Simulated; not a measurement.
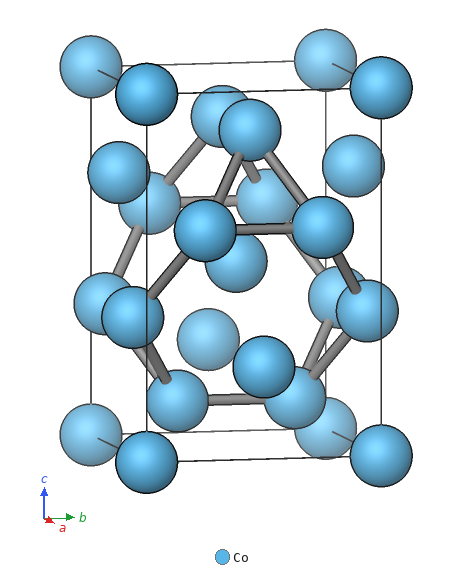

Drawn in the ball-and-stick manner and seen slightly off an axis. The conventional unit cell is outlined; an atom on or near a face, edge or corner is repeated at each equivalent position.

Bonding distances used: Co–Co up to 2.34 Å (cut-off distances).

**Determine the atoms per cell.**

12 (cobalt), counting shared atoms by their share.

**State the lattice type.**

Body-centred tetragonal.

**Give the space group.**

I4_1/amd (No. 141), with Co on 4a and Co on 8d.

**Does the bonding give isolated units, chains, sheets or a framework?**

The bonds build a three-dimensional framework; some Co atoms get no bond from the drawing's distance rule.

It goes back to a structure listed in the Materials Project. The cell was then strained or its atoms displaced on purpose. The program was used for an electronic-structure calculation on it.

At this level of theory the run's own cell isn't at rest (compressed, at 52 GPa), so its distances can differ from those at equilibrium, the more so the softer the solid.

Timing: the PBEsol single point behind this (6 atoms in its input) took 1.7 min of wall time on 2 threads of Arm Neoverse V2, with a peak memory of 1.5 GiB. The host was shared with other jobs. The program was a development build.
